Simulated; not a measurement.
# Nudged elastic band of LiSi16C16 (charge +1) (part 3 of 3)

The same run, continued: LiSi16C16 (defect cell, 33 atoms in the cell, total charge +1); DFT PBE, scalar-relativistic, plane waves, PAW, no spin polarisation; cutoff 420 eV, 2×2×2 k-mesh, Gaussian smearing of 0.02 eV. The structure derives from a Materials Project entry. It belongs to a series of runs on one base structure; here: climbing-image band for the jump of Li by 2.54 A.

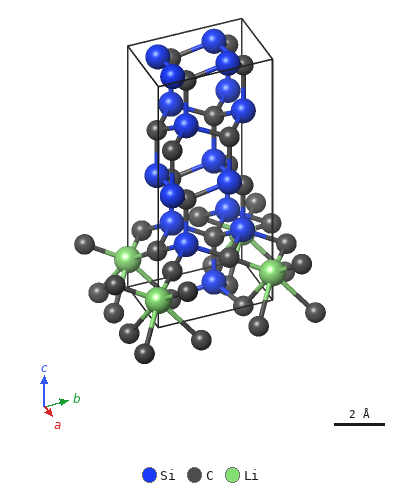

The input geometry (ball-and-stick view of the cell of the calculation, seen slightly off an axis; bonded neighbours outside the cell are drawn too). An atom can appear more than once, as a periodic image.

### Output, continued
```
  k-point 1: bands = ["-36.1724", "-5.6961", "-5.4035", "-3.5429", "-3.2260", "-2.7087", "-2.4611", "-2.4611", "-2.2289", "-2.1789", "-2.1789", "-1.3178", "-1.2360", "-1.2360", "-1.0705", "-1.0705", "-1.0640", "1.0255", "1.0255", "1.2593", "1.4222", "1.4222", "1.4367", "2.3392", "2.3557", "2.3557", "2.4918", "2.5484", "2.6044", "2.6044", "2.8171", "5.2393", "5.4090", "5.4090", "5.5532", "5.5999", "5.5999", "6.0452", "6.0452", "6.5720", "6.6575", "6.6575", "6.7243", "7.0762", "7.2012", "7.2012", "7.4185", "7.4543", "7.4543", "7.7246", "7.7246", "7.9523", "8.0644", "8.1149", "8.1149", "8.1269", "8.1580", "8.2995", "8.2996", "8.5894", "8.5894", "9.2699", "9.2699", "9.5244", "9.5244", "12.0904", "12.0904", "12.4702", "12.7263", "12.8090", "12.8090", "12.8364", "12.8364", "12.9549", "12.9676", "12.9676", "13.2173", "14.3847", "14.6927", "15.4400", "15.4400", "15.7055", "15.9742", "15.9742", "16.1583", "16.2658", "16.2658", "16.3074", "16.4325", "16.4325", "16.4661", "16.5127", "16.5127", "16.5616", "16.6561", "16.6561", "16.7004", "16.9551"]
  k-point 2: bands = ["-36.1724", "-5.0613", "-4.6661", "-3.8999", "-3.6394", "-3.5590", "-3.5002", "-2.9203", "-2.9009", "-2.0623", "-1.9255", "-1.8699", "-1.8455", "-1.5029", "-1.3398", "-0.6982", "-0.6108", "1.7575", "1.9578", "2.1526", "2.2462", "2.4922", "2.5917", "2.6019", "2.6395", "3.5653", "3.6748", "4.1170", "4.1827", "4.3038", "4.4781", "4.5587", "4.6129", "4.6511", "4.6819", "4.7769", "4.8590", "5.0360", "5.0916", "5.1132", "5.2519", "6.3501", "6.5012", "6.6371", "6.6510", "6.7438", "6.7714", "6.7987", "6.8924", "6.9374", "6.9563", "6.9839", "7.1046", "7.5422", "7.5713", "7.6019", "7.6612", "7.7933", "7.9082", "7.9406", "8.0014", "8.5922", "8.6978", "8.9868", "9.0578", "12.4871", "12.6413", "13.0425", "13.6125", "13.9609", "13.9862", "14.0657", "14.1162", "14.2678", "14.3187", "14.3861", "14.4697", "15.3001", "15.4606", "15.9253", "16.0197", "16.3541", "16.4221", "16.4623", "16.5156", "16.5434", "16.6581", "16.8290", "16.8616", "16.9395", "16.9694", "17.0391", "17.1572", "17.1650", "17.3378", "17.4403", "17.4614", "17.4734"]
  k-point 7: bands = ["-36.1724", "-4.9635", "-4.4251", "-4.3941", "-4.3194", "-3.0083", "-2.7798", "-2.5309", "-2.4781", "-2.4750", "-2.3132", "-2.2477", "-2.2239", "-1.2118", "-1.0683", "-0.9444", "-0.9373", "1.9064", "1.9495", "2.1319", "2.2506", "2.8228", "2.9712", "3.0240", "3.1551", "3.2590", "3.3503", "3.5413", "3.5475", "4.2596", "4.2825", "4.5483", "4.6106", "4.7735", "5.0094", "5.0919", "5.1501", "5.4266", "5.4749", "5.6242", "5.6851", "5.6967", "5.8669", "5.9633", "5.9859", "6.0108", "6.2240", "6.2749", "6.3093", "6.9740", "7.1914", "7.4187", "7.4802", "7.6509", "7.7396", "7.8423", "7.9468", "8.2751", "8.3817", "8.4319", "8.4444", "8.5105", "8.5672", "8.7528", "8.7919", "12.8626", "13.0501", "13.3577", "13.5548", "13.5576", "13.6235", "13.8707", "13.8839", "14.7207", "14.7888", "14.9488", "14.9536", "15.0525", "15.0575", "15.1779", "15.1946", "15.8072", "15.8582", "16.0365", "16.0438", "16.3284", "16.6675", "16.7212", "16.7393", "16.8903", "16.9943", "17.1481", "17.1895", "17.3720", "17.6133", "17.8468", "17.9006", "17.9419"]
this run last wrote the band of iteration 5 to [file]
--- NEB band (5 images, 5 band iterations, 106 SCF iterations) ---
  forward barrier  = 2.043835 eV
  backward barrier = 2.043835 eV
  lagrangian_above_aufbau_ev (what the smearing adds, to first order; not taken off the barriers): saddle image +0.000000 eV, end points +0.000000 and +0.000000 eV
  climbing image's point = of an order that was not read
  energies are F+E_penalty+E_count in eV, relative to image 0
  image     s (Å)  Δ vs image 0  max|band force component| (eV/Å)
      0    0.0000      0.000000                                 —
      1    0.6527      0.981149                          1.232e-2
  *   2    1.3055      2.043835                          1.108e-2
      3    1.9403      0.954722                          9.541e-3
      4    2.5750      0.000000                                 —
  climbing-image geometry (image 2):
  cell:  # Å, volume = 336.0913 Å³
    - [6.1838730322, 0.0, 0.0]
    - [-3.0919365161, 5.3553911397, 0.0]
    - [0.0, 0.0, 10.1485845858]
  atoms:
    - { symbol: Si, position: [0.16764690960088294, 0.33527010071950786, 0.2499971708934845] }
    - { symbol: Si, position: [0.16721236566979425, 0.3344005918704386, 0.7480306793580613] }
    - { symbol: Si, position: [0.16764690030332824, 0.8323431831555212, 0.24999699560503888] }
    - { symbol: Si, position: [0.16721234017970799, 0.8327774035494547, 0.7480308715234947] }
    - { symbol: Si, position: [0.6666711669210773, 0.3333187067857332, 0.25453980268419213] }
    - { symbol: Si, position: [0.6666712608644075, 0.33331843031367603, 0.7401603798214528] }
    - { symbol: Si, position: [0.6647200497485469, 0.8323432031323066, 0.24999712504703694] }
    - { symbol: Si, position: [0.6655894132935902, 0.8327775059805504, 0.7480307169785556] }
    - { symbol: Si, position: [0.3316196912749503, 0.16579277993954777, 0.49890293458403995] }
    - { symbol: Si, position: [0.36149199156151357, 0.18072983842321705, 1.0023270666613897] }
    - { symbol: Si, position: [0.3333380047210356, 0.6666519588359974, 0.49864773397426043] }
    - { symbol: Si, position: [0.3333380544020242, 0.6666522732300485, 1.000888502369165] }
    - { symbol: Si, position: [0.8341971324970897, 0.1657928290273019, 0.49890289005203364] }
    - { symbol: Si, position: [0.8192621645773934, 0.18072840877219576, 1.002327305680441] }
    - { symbol: Si, position: [0.8341970975577595, 0.6683701005430133, 0.49890291379545926] }
    - { symbol: Si, position: [0.8192597962518049, 0.638496633267252, 1.0023271516133128] }
    - { symbol: C, position: [0.16659402522186886, 0.3331640183579782, 0.4369456049261808] }
    - { symbol: C, position: [0.16726822575805025, 0.3345116555241809, 0.9388076495735383] }
    - { symbol: C, position: [0.16659394506084907, 0.8333959052721719, 0.43694549272205474] }
    - { symbol: C, position: [0.1672679895025048, 0.8327218741631927, 0.9388076258371746] }
    - { symbol: C, position: [0.6666712055651299, 0.333318547704253, 0.4399234908810887] }
    - { symbol: C, position: [0.6666715318548684, 0.3333174305393063, 0.9284223122056736] }
    - { symbol: C, position: [0.6668260164639304, 0.8333959144908878, 0.43694554748278597] }
    - { symbol: C, position: [0.6654787396876298, 0.8327218948234866, 0.9388077629692002] }
    - { symbol: C, position: [0.3361708508415893, 0.16806874496475765, 0.18782012956413982] }
    - { symbol: C, position: [0.3317636805606609, 0.16586468816265237, 0.687138502466862] }
    - { symbol: C, position: [0.33333807143043137, 0.6666522134943086, 0.18748997980258947] }
    - { symbol: C, position: [0.3333381313027939, 0.6666519466088396, 0.6872689528289224] }
    - { symbol: C, position: [0.8319214657520021, 0.16806884394426597, 0.1878203373970787] }
    - { symbol: C, position: [0.8341251067781043, 0.16586480541960133, 0.6871384606192176] }
    - { symbol: C, position: [0.8319213982235485, 0.6638191047852916, 0.18782009077104936] }
    - { symbol: C, position: [0.8341250950047172, 0.6682259686574368, 0.6871385412257546] }
    - { symbol: Li, position: [4.919066414198339e-6, -1.7311708373232763e-5, -0.013767944714728999] }
```

### The last band as extended XYZ (Å, eV, eV/Å)
```
33
Lattice="6.1839 0.0000 0.0000 -3.0919 5.3554 0.0000 0.0000 0.0000 10.1486" Properties=species:S:1:pos:R:3:forces:R:3 image=0 energy=-14407.41451
Si    0.0002    1.8300    2.5818   -0.0011  -0.0097  -0.0097
Si    0.0001    1.7832    7.5973    0.0004   0.0092   0.0024
Si   -1.5070    4.4404    2.5818   -0.0091   0.0049  -0.0091
Si   -1.5477    4.4639    7.5974    0.0095  -0.0054   0.0021
Si    3.0922    1.7851    2.5407   -0.0003  -0.0002  -0.0146
Si    3.0921    1.7851    7.5458    0.0011   0.0000   0.0088
Si    1.5071    4.4403    2.5818    0.0071   0.0051  -0.0096
Si    1.5476    4.4637    7.5973   -0.0067  -0.0043   0.0031
Si    1.5467    0.8929    5.0722   -0.0004   0.0006   0.0034
Si    1.5952    0.9210   10.0809    0.0061   0.0031   0.0046
Si    0.0000    3.5703    5.0981    0.0010  -0.0005  -0.0058
Si    0.0000    3.5703   10.1467   -0.0003   0.0003   0.0066
Si    4.6377    0.8928    5.0722   -0.0002  -0.0001   0.0018
Si    4.5891    0.9207   10.0810   -0.0080   0.0050   0.0035
Si    3.0921    3.5696    5.0722   -0.0009  -0.0002   0.0029
Si    3.0919    3.5136   10.0809    0.0007  -0.0079   0.0049
C     0.0002    1.7893    4.4590   -0.0003   0.0068   0.0012
C     0.0002    1.7791    9.5216   -0.0009   0.0051  -0.0017
C    -1.5423    4.4608    4.4590    0.0068  -0.0041   0.0000
C    -1.5513    4.4660    9.5216    0.0059  -0.0037  -0.0016
C     3.0923    1.7850    4.4389   -0.0017   0.0006   0.0048
C     3.0922    1.7850    9.4537   -0.0002   0.0003   0.0011
C     1.5425    4.4606    4.4590   -0.0057  -0.0032   0.0006
C     1.5512    4.4657    9.5216   -0.0049  -0.0021  -0.0024
C     1.5492    0.8945    1.8941   -0.0050  -0.0049   0.0107
C     1.5428    0.8907    6.9749   -0.0029  -0.0015  -0.0081
C    -0.0001    3.5703    1.9070    0.0030  -0.0001  -0.0068
C    -0.0001    3.5703    6.9970    0.0006  -0.0001   0.0009
C     4.6350    0.8942    1.8941    0.0056  -0.0025   0.0108
C     4.6415    0.8905    6.9750   -0.0003  -0.0001  -0.0077
C     3.0919    3.5666    1.8941    0.0025   0.0070   0.0104
C     3.0920    3.5740    6.9749   -0.0004   0.0024  -0.0079
Li    0.0004   -0.0001    1.1488   -0.0010   0.0002   0.0004
33
Lattice="6.1839 0.0000 0.0000 -3.0919 5.3554 0.0000 0.0000 0.0000 10.1486" Properties=species:S:1:pos:R:3:forces:R:3 image=2 energy=-14405.37067
Si    0.0001    1.7955    2.5371    0.0000   0.0011   0.0051
Si    0.0001    1.7908    7.5915    0.0000  -0.0005   0.0068
Si   -1.5368    4.4575    2.5371    0.0010  -0.0006   0.0051
Si   -1.5409    4.4598    7.5915   -0.0005   0.0003   0.0068
Si    3.0920    1.7851    2.5832    0.0000   0.0000   0.0087
Si    3.0920    1.7851    7.5116    0.0000   0.0000   0.0101
Si    1.5370    4.4575    2.5371   -0.0010  -0.0006   0.0051
Si    1.5410    4.4598    7.5915    0.0005   0.0003   0.0068
Si    1.5381    0.8879    5.0632    0.0054   0.0031   0.0049
Si    1.6766    0.9679   10.1722   -0.0065  -0.0039   0.0021
Si    0.0001    3.5702    5.0606    0.0000   0.0000   0.0097
Si    0.0001    3.5702   10.1576    0.0000   0.0000  -0.0034
Si    4.6459    0.8879    5.0632   -0.0054   0.0031   0.0049
Si    4.5074    0.9679   10.1722    0.0065  -0.0038   0.0021
Si    3.0920    3.5794    5.0632    0.0000  -0.0063   0.0049
Si    3.0920    3.4194   10.1722    0.0001   0.0076   0.0021
C     0.0001    1.7842    4.4344    0.0000  -0.0019  -0.0068
C     0.0001    1.7914    9.5276    0.0000   0.0026  -0.0049
C    -1.5466    4.4632    4.4344   -0.0016   0.0009  -0.0068
C    -1.5404    4.4596    9.5276    0.0023  -0.0014  -0.0049
C     3.0920    1.7851    4.4646    0.0000   0.0000  -0.0030
C     3.0920    1.7850    9.4222    0.0000   0.0000  -0.0084
C     1.5468    4.4632    4.4344    0.0016   0.0009  -0.0068
C     1.5405    4.4596    9.5276   -0.0023  -0.0014  -0.0049
C     1.5592    0.9001    1.9061   -0.0019  -0.0011  -0.0080
C     1.5387    0.8883    6.9735    0.0002   0.0001  -0.0036
C     0.0001    3.5702    1.9028    0.0000   0.0000   0.0007
C     0.0001    3.5702    6.9748    0.0000   0.0000  -0.0111
C     4.6248    0.9001    1.9061    0.0020  -0.0011  -0.0080
C     4.6453    0.8883    6.9735   -0.0002   0.0001  -0.0036
C     3.0920    3.5550    1.9061    0.0000   0.0022  -0.0080
C     3.0920    3.5786    6.9735    0.0000  -0.0003  -0.0036
Li    0.0001   -0.0001   -0.1397   -0.0001   0.0002   0.0100
33
Lattice="6.1839 0.0000 0.0000 -3.0919 5.3554 0.0000 0.0000 0.0000 10.1486" Properties=species:S:1:pos:R:3:forces:R:3 image=4 energy=-14407.41451
Si    0.0001    1.7854    2.5351   -0.0002   0.0001   0.0018
Si    0.0000    1.8414    7.5438    0.0003   0.0094   0.0035
Si   -1.5453    4.4623    2.5350    0.0004   0.0006   0.0034
Si   -1.4967    4.4344    7.5438    0.0058  -0.0037   0.0046
Si    3.0920    1.7851    2.5609    0.0001  -0.0011  -0.0058
Si    3.0919    1.7852    7.6096    0.0001   0.0004   0.0067
Si    1.5455    4.4624    2.5350   -0.0006   0.0007   0.0029
Si    1.4969    4.4345    7.5437   -0.0065  -0.0046   0.0049
Si    1.5444    0.8915    5.0602    0.0081   0.0043   0.0024
Si    1.5849    0.9149   10.1932   -0.0090  -0.0039  -0.0097
Si    0.0000    3.5701    5.0087    0.0005  -0.0010   0.0088
Si    0.0001    3.5700   10.1522   -0.0003   0.0002  -0.0146
Si    4.6395    0.8916    5.0601   -0.0071   0.0037   0.0031
Si    4.5989    0.9149   10.1932    0.0080  -0.0035  -0.0096
Si    3.0920    3.5723    5.0602    0.0001  -0.0109   0.0021
Si    3.0920    3.5253   10.1933   -0.0003   0.0103  -0.0091
C     0.0000    1.7810    4.4378   -0.0003   0.0002  -0.0077
C     0.0000    1.7885    9.5055    0.0006  -0.0061   0.0108
C    -1.5491    4.4646    4.4378   -0.0027   0.0017  -0.0081
C    -1.5427    4.4610    9.5055   -0.0068   0.0019   0.0107
C     3.0919    1.7852    4.4599    0.0002  -0.0005   0.0009
C     3.0919    1.7852    9.5185    0.0014  -0.0027  -0.0068
C     1.5492    4.4646    4.4378    0.0019   0.0015  -0.0079
C     1.5427    4.4610    9.5055    0.0073   0.0014   0.0104
C     1.5497    0.8945    1.9218    0.0057   0.0037   0.0012
C     1.5408    0.8894    6.9845    0.0040   0.0034  -0.0017
C     0.0001    3.5699    1.9018   -0.0004   0.0017   0.0047
C     0.0001    3.5700    6.9166    0.0002   0.0003   0.0011
C     4.6342    0.8945    1.9219   -0.0056   0.0034   0.0006
C     4.6430    0.8894    6.9845   -0.0043   0.0032  -0.0024
C     3.0920    3.5661    1.9219   -0.0001  -0.0079   0.0000
C     3.0920    3.5764    6.9845   -0.0003  -0.0069  -0.0016
Li    0.0001   -0.0004   -1.3883   -0.0003   0.0010   0.0004
```

Time and hardware: a run of the PBE path search behind this (33 atoms in its input) took 72 s of wall time on 4 threads of Arm Neoverse V2, with a peak memory of 1.7 GiB. The command was `dft run input.yaml --threads 4 --pin off --max-ram 8192MiB --backend cpu --events-out ev --progress --plain --runs-dir out`. The host was shared, so the time is rough. The program was a development build.
